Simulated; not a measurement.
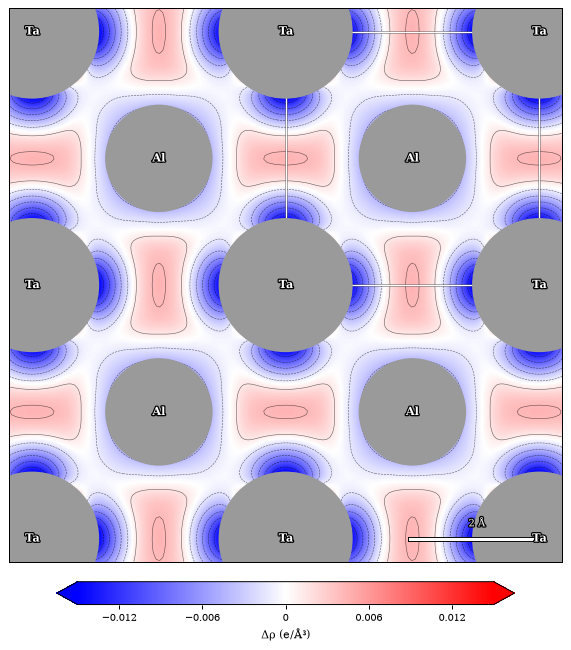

TaAl3: difference of two self-consistent densities at the same geometry, ρ(r2SCAN) − ρ(PBE), on the (001) plane of the conventional cell. Grey discs cover the cores, where the PAW densities can't be compared. Cores are masked to 1.0 Å (Ta) and 0.8 Å (Al).

Space group I4/mmm. Spin-orbit coupling, left out here, splits and shifts the levels of such heavy elements, by tenths of an eV up to several eV.

Both runs: unnamed code, scalar-relativistic, plane waves and PAW, same cutoff, k-points and PAW files (made with PBE).

### What differs between the two levels of theory?

Against PBE, and outside the masked cores, the largest gain, 0.005 e/Å³, lies 1.9 Å from an aluminium nucleus and 2.0 Å from a tantalum one, and the largest loss lies at the edge of the masked core of Ta.
- Bader charges are Ta −0.99 and Al +0.33 e with PBE and Ta −1.19 and Al +0.40 e with r2SCAN. Among metals such charges hang on how the charge between the atoms is shared out.
- At this volume the pressure is 2 GPa with PBE and −1 GPa with r2SCAN.

Cost: of two timed runs behind this (inputs of 4 atoms), the shorter needed 1.9 min of wall time and the longer 2.5 min, on one thread of Arm Neoverse N1. The hosts were shared, so the times are rough. The program was a development build.
